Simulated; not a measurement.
**Single-point calculation of InSe**

- system: InSe (4 atoms in the cell)
- method: DFT, r2SCAN, plane waves, PAW, no spin polarisation

The structure derives from an entry of the Crystallography Open Database. Some settings of this run were made unusual or wrong on purpose. Figures and captions count atoms from 1; the log counts them from 0 in places.

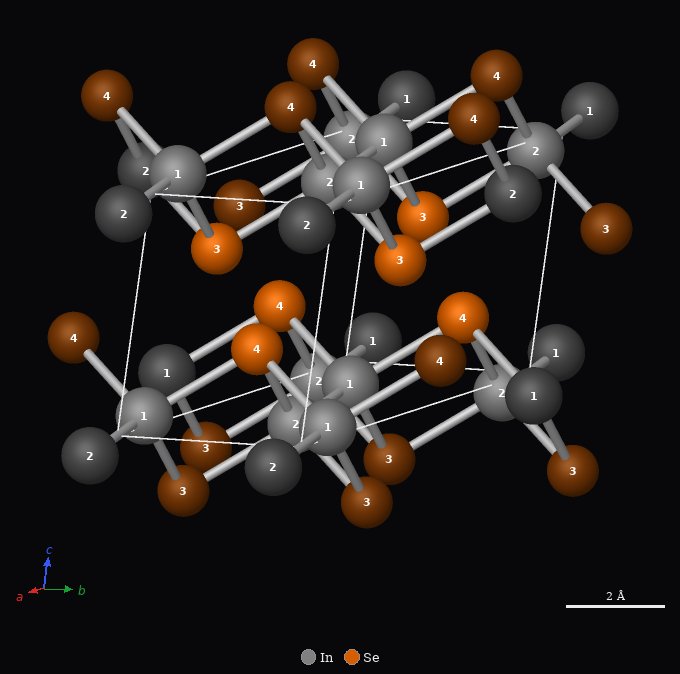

*The structure as given in the input (ball-and-stick view of the cell 2 times as large as that of the calculation, set on its symmetry axes, seen slightly off an axis; neighbours outside the cell are drawn fainter; atoms are numbered from 1 in the order of the input). An atom can appear more than once, as a periodic image.*

Near neighbours in the periodic cell (some may lie outside the picture): In has 1 In at 2.80 Å and 3 Se at 2.68 to 2.69 Å; Se has 3 In at 2.68 to 2.69 Å.

The input:
```yaml
crystal:
  lattice:
    - [5.8153674755, -2.0505493915, -0.0768523584]
    - [5.8153674755, 2.0505493915, -0.0768523584]
    - [-1.6423821926, 0.0, 4.8022566138]
  atoms:
    - { symbol: In, position: [0.8881706606, 0.8881706606, 0.0478327514] }
    - { symbol: In, position: [0.1118293394, 0.1118293394, 0.9521672486] }
    - { symbol: Se, position: [0.6618440302, 0.6618440302, 0.6685497164] }
    - { symbol: Se, position: [0.3381559698, 0.3381559698, 0.3314502836] }
basis:
  ecutwfc: 500
  ecutrho_ratio: 1
kpoints:
  mp_grid: { grid: [8, 8, 6] }
hamiltonian:
  xc: r2scan
scf:
  occupations: { method: gaussian, width: 0.02 }
  max_iter: 50
output:
  forces: true
  eigenvalues: true
  stress: true
```

Launched with:
```bash
dft run input.yaml --threads 1 --pin off --max-ram 2560MiB --backend cpu --events-out ev --progress --plain --runs-dir out
```

Log:
```
Warning: basis.ecutrho_ratio = 1 (ecutrho = 500 eV) is below the records' recommended 2000 eV
settings of this run that can trade accuracy for cost: basis.ecutrho_ratio < 4. Do not mix this run's numbers with those of runs without the same settings; the input reference describes each key
Engine: dft, aarch64-unknown-linux-gnu
Pseudopotentials: kind: paw
Pseudopotential: In, paw, valence charge 13, recommended cutoff 500 eV (meta_gga), In.paw
Pseudopotential: Se, paw, valence charge 16, recommended cutoff 500 eV (meta_gga), Se.paw
Functional definition: r2SCAN
  parameter k0 = 0.174
  parameter k1 = 0.065
  parameter a1 = 4.9479
  exchange = r2scan_x(k0 = k0, k1 = k1, a1 = a1)
  correlation = r2scan_c
Crystal: 4 atoms, lattice volume = 114.013 Å³
Basis set: ecut = 500 eV, 2891 PW (Γ), exchange–correlation on 144×144×120 points (64 copies of the dense FFT grid, shifted against one another)
Bands: 35, of which v1, the nominal top of the filled ones, is band 29 counted from 1 (28 counted from 0)
Symmetry: 4 space group operations
Space group: C2/m (ITA 12), of the structure as read, at distance tolerance 4.8e-5 Å
k-points: 114 of 384
Non-local potential: In, projectors of the file, l = 0: 2, l = 1: 2, l = 2: 2, l = 3: 2
Non-local potential: Se, projectors of the file, l = 0: 2, l = 1: 2, l = 2: 3, l = 3: 1
PAW form: soft (Blöchl's): semilocal exchange-correlation on the pseudo side does not see the compensation charge
PAW frozen core: In, regenerated for the run's functional (the file was generated under x = pbe(κ = 0.804, μ = 0.2195149727645171), c = pbe(β = 0.06672455060314922))
PAW frozen core: Se, regenerated for the run's functional (the file was generated under x = pbe(κ = 0.804, μ = 0.2195149727645171), c = pbe(β = 0.06672455060314922))
PAW one-centre angular grid: In, 590 points (default); XC on 289 of its mesh's 2783 points in the sphere
PAW one-centre angular grid: Se, 590 points (default); XC on 160 Gauss nodes
Initial density: superposition of atomic densities (neutral atoms: chi_scale 0, normalization atom), corrected by the library's trained network
Initial wavefunctions: pseudopotential atomic-orbital guess
Functional: x = r2scan, c = r2scan; τ floored in thin density (d = 2e-4 eV/Å³)
SCF iter   1: F=—  HF=-22183.795570 eV  |F-HF|=—  |Δ(HF+E_count)|=         —  Δρ=7.19e-3  dr2=5.31e-2  dr2_τ=8.06e-2  ethr=1.77e-3  ⟨swp⟩=7.3  Hψ=17560  notcnv=0
preconditioner: auto → Resta (q_TF=auto, 2.438 Å⁻¹)  ε∞=3.1  [insulator: Δε(μ)=1.481 eV  Ē_g=14.707 eV  σ=0.020 eV  W_gap=1.00  n_scr=32 (ndim 8)  ℏωp=21.4 eV  f_vac=0.150  D(μ)=0.00/eV (n_scr^D=0)  ε∞_Penn≈3.1  vacuum switching on, ρ_ref=1.6e-2 e/Å³]
SCF iter   2: F=—  HF=-22183.793184 eV  |F-HF|=—  |Δ(HF+E_count)|=   2.39e-3  Δρ=3.07e-3  dr2=8.13e-3  dr2_τ=1.80e-4  ethr=9.16e-5  ⟨swp⟩=2.1  Hψ=7660  notcnv=0  defer=188
SCF iter   3: F=—  HF=-22183.794655 eV  |F-HF|=—  |Δ(HF+E_count)|=   1.47e-3  Δρ=8.84e-4  dr2=7.33e-4  dr2_τ=1.37e-5  ethr=1.40e-5  ⟨swp⟩=2.1  Hψ=6438  notcnv=0  defer=74
automatic band count: iteration 3 solves 34 bands in place of 35: the levels show a gap, and the empty bands left out lie too high to hold charge; the band table lists the bands solved (type scf.n_extra_bands for more)
SCF iter   4: F=—  HF=-22183.795080 eV  |F-HF|=—  |Δ(HF+E_count)|=   4.25e-4  Δρ=2.56e-4  dr2=4.66e-5  dr2_τ=8.40e-7  ethr=1.26e-6  ⟨swp⟩=2.9  Hψ=7510  notcnv=0  defer=74
SCF iter   5: F=—  HF=-22183.795154 eV  |F-HF|=—  |Δ(HF+E_count)|=   7.40e-5  Δρ=5.29e-5  dr2=2.31e-6  dr2_τ=2.81e-8  ethr=8.04e-8  ⟨swp⟩=3.0  Hψ=7108  notcnv=0  defer=74
SCF iter   6: F=—  HF=-22183.795157 eV  |F-HF|=—  |Δ(HF+E_count)|=   2.50e-6  Δρ=1.00e-5  dr2=1.02e-7  dr2_τ=3.55e-9  ethr=3.99e-9  ⟨swp⟩=2.0  Hψ=5968  notcnv=0  defer=74
SCF iter   7: F=-22183.795157 eV  HF=-22183.795157 eV  |F-HF|=6.54e-9  |Δ(HF+E_count)|=   1.52e-7  Δρ=2.39e-6  dr2=4.05e-9  dr2_τ=1.56e-10  ethr=1.72e-10  ⟨swp⟩=8.1  Hψ=15462  notcnv=0
SCF 1 converged in 7 iterations: F = -22183.795157 eV  dr2 = 4.05e-9
  greatest PAW one-centre occupation: 1.000 electrons in one spin orbital (limit 2), on the Se atom at site 2 (counted from 0), in its partial waves of l = 2
SCF converged after 7 iterations
Free energy (F): -22183.795157 eV
Harris-Foulkes:  -22183.795157 eV  (|F-HF|=6.54e-9)
Internal energy: -22183.795157 eV  (E = F + TS)
E sigma→0 (E₀):  -22183.795157 eV
Fermi energy:    7.737066 eV
--- Per-component energies (eV) ---
  E_band       = -934.813466
  E_kinetic    = 722.948632
  E_local      = -7771.189032  (includes V_loc(G=0)·N_el)
  E_nonlocal   = -455.183742
  E_hartree    = 3589.941922
  E_xc         = -598.572491
  E_vxc        = -423.477065  (∫ρ·V_xc dr)
  E_paw        = -12219.324972  (= ΣΔE_a)
  E_vpaw       = -212.469068  (= ΣTr[D̂ρ^β])
  E_aug_tail   = 0.418101  (compensation charges beyond the density's cutoff)
  E_vtau       = 24.256347  (kinetic-family band-sum trace: ∫τ·v_τ [+ j·A + Jᵃ·Aᵃ] dr)
  E_ewald      = -5451.235126
  E_core_change = -1.598449  (= ΣΔE_core)
  E_smearing   = -0.000000  (= −TS)
  E_closure    = 0.000000  (closes the sum)
  Σ components = -22183.795157   (vs F -22183.795157, Δ=0.00e0)
--- Forces (eV/Å), atoms counted from 1 ---
  atom   1  In     0.08450704     0.00000000     0.11666001
  atom   2  In    -0.08450704    -0.00000000    -0.11666001
  atom   3  Se    -0.08807400    -0.00000000    -0.05262279
  atom   4  Se     0.08807400     0.00000000     0.05262279
  max |Σ_I F_I| component: 1.39e-17 eV/Å
--- Stress (GPa, compression-positive) ---
        5.159384      -0.000000       0.184051
       -0.000000       5.241371       0.000000
        0.184051       0.000000       5.443971
  P = ⅓ Tr σ = 5.2816 GPa (52.816 kbar)
--- Band table (eV; the first three rows and the last of 114) ---
  k-point 0: bands = ["-40.8291", "-40.8288", "-40.8266", "-40.8263", "-40.8036", "-40.8032", "-40.8016", "-40.8011", "-40.7907", "-40.7907", "-8.0837", "-7.9870", "-7.7794", "-7.7574", "-7.7218", "-7.7188", "-7.6786", "-7.6126", "-7.5791", "-7.4314", "-6.6307", "-4.8861", "2.2862", "3.1259", "3.3306", "4.7292", "4.9633", "5.6167", "5.8471", "10.0498", "10.2944", "11.0839", "12.2586", "12.8733"]
  k-point 1: bands = ["-40.8291", "-40.8288", "-40.8266", "-40.8263", "-40.8036", "-40.8032", "-40.8016", "-40.8011", "-40.7907", "-40.7907", "-8.0881", "-7.9861", "-7.7800", "-7.7562", "-7.7216", "-7.7205", "-7.6780", "-7.6124", "-7.5789", "-7.4337", "-6.5309", "-5.0003", "1.9986", "2.8795", "3.5477", "5.0106", "5.0742", "5.8662", "6.0593", "9.5139", "9.7109", "11.5054", "11.9041", "12.8648"]
  k-point 2: bands = ["-40.8291", "-40.8288", "-40.8266", "-40.8263", "-40.8035", "-40.8033", "-40.8015", "-40.8012", "-40.7907", "-40.7906", "-8.0961", "-7.9845", "-7.7810", "-7.7534", "-7.7236", "-7.7210", "-7.6769", "-7.6121", "-7.5788", "-7.4383", "-6.2696", "-5.2911", "1.5742", "2.4810", "4.1777", "5.1213", "5.6603", "5.8858", "6.4890", "8.8663", "9.1295", "11.4662", "11.5698", "13.5304"]
  k-point 113: bands = ["-40.8292", "-40.8287", "-40.8267", "-40.8262", "-40.8035", "-40.8033", "-40.8014", "-40.8014", "-40.7908", "-40.7906", "-8.0598", "-7.9467", "-7.8455", "-7.8144", "-7.7498", "-7.7235", "-7.6866", "-7.6220", "-7.5070", "-7.4295", "-6.2236", "-5.1929", "0.8324", "2.0762", "4.7174", "5.2912", "5.6531", "6.2432", "6.5387", "9.5028", "10.4731", "10.8236", "12.1552", "13.1601"]
settings of this run that can trade accuracy for cost: basis.ecutrho_ratio < 4. Do not mix this run's numbers with those of runs without the same settings; the input reference describes each key
```

What the run reported:

```csv
quantity,value
outcome,converged
space group (tolerance 0.01 Å),C2/m (12)
electrons treated,58
free energy,−22183.7952 eV
Fermi energy,7.737 eV
gap on the k-point mesh,1.48 eV
pressure,5.28 GPa
largest force (length of the vector),0.144 eV/Å
hardware,"1 thread of Arm Neoverse V2, 24 GiB of memory available, shared host"
wall time,88 s
peak memory,0.8 GiB
```

What went wrong:

A setting was made wrong on purpose: a density cutoff below the usual four times the waves' (`basis.ecutrho_ratio`). The density grid cannot represent the products of the waves. The program still converged; that alone doesn't make its numbers results for the intended system. Warnings of the run: the cutoff is below the recommended one.
